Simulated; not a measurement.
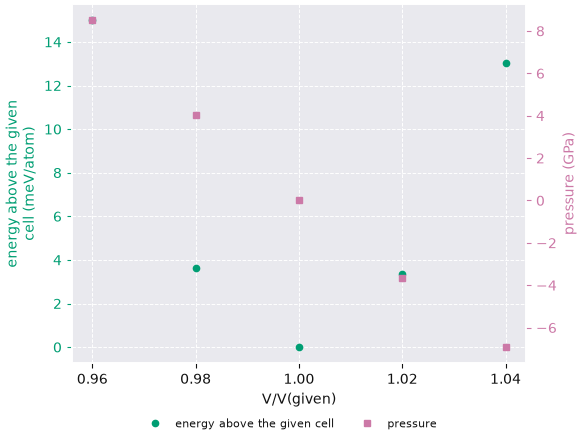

The plot gives the computed energy above the given cell and pressure against V/V(given) for P₂W, space group Cmc2_1 (No. 36).

Cell as given: a = 5.785 Å, b = 5.785 Å, c = 4.977 Å, α = 90.00°, β = 90.00°, γ = 148.24°; 6 atoms.

Computed with an electronic-structure code: plane-wave density functional theory, PAW datasets, Gaussian smearing 0.05 eV: equation of state, the given zero-pressure cell scaled in volume with shape and atoms relaxed (as far as symmetry leaves them free). Level: BLYP with D3(BJ), no spin polarisation. The state reached is without moments.

- exact exchange fraction: 0
- fraction rule: fixed
- exchange screening: 0 1/Å
- wave cutoff: 420 eV
- k mesh: 8×8×6

V(given) is 14.61 Å³/atom.

Give the values behind the plot as a table.

```json
{"V/V(given)": "0.96", "energy above the given cell (meV/atom)": "14.99", "pressure (GPa)": "8.50"}
{"V/V(given)": "0.98", "energy above the given cell (meV/atom)": "3.62", "pressure (GPa)": "4.03"}
{"V/V(given)": "1.00", "energy above the given cell (meV/atom)": "0.00", "pressure (GPa)": "0.00"}
{"V/V(given)": "1.02", "energy above the given cell (meV/atom)": "3.37", "pressure (GPa)": "-3.64"}
{"V/V(given)": "1.04", "energy above the given cell (meV/atom)": "13.05", "pressure (GPa)": "-6.92"}
```

Caveats: no spin-orbit coupling, which matters for these elements.

Timing: 5 of the runs behind this (inputs of 6 atoms) needed 23 to 31 s of wall time each (median 28 s), on 4 threads of Arm Neoverse V2. Launch command: `dft run input.yaml --threads 4 --pin off --max-ram 8192MiB --backend cpu --events-out ev --progress --plain --runs-dir out`. The hosts were shared, so the times are rough. The program was a development build.
